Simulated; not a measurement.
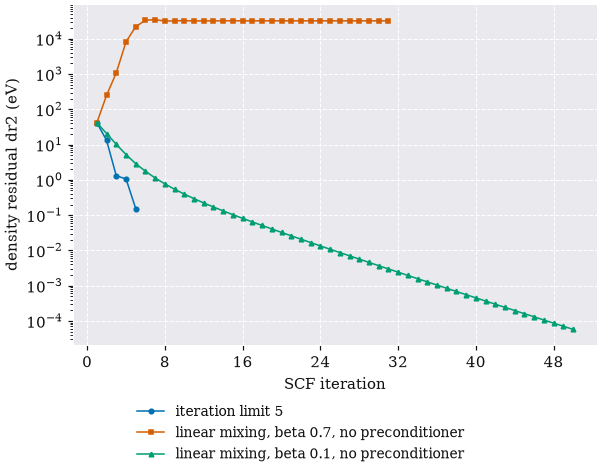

Convergence of one system under several settings.
The run: CdWO₄ (P2/c, 12 atoms in the cell), by DFT, PBE+U, PAW, plane waves, scalar-relativistic; cutoff 420 eV, 4×4×4 k-mesh, Fermi–Dirac smearing of 0.05 eV, collinear spins, U = 6.2 eV on W d.

> How did each run end?

“iteration limit 5” stopped unconverged after 5 (cut off while converging fast). “linear mixing, beta 0.7, no preconditioner” was cut off by the time limit at iteration 31 (the residual grew by about 3 orders of magnitude and ended in a two-step oscillation of the energy, not drawn). “linear mixing, beta 0.1, no preconditioner” stopped unconverged after 50 (slow but unfinished convergence).

Cost: 3 timed runs behind this (inputs of 12 atoms; all unconverged or failed) lasted 17 s to 12 min of wall time each, on 2 threads of Arm Neoverse V2. The hosts were shared, and the program was a development build.
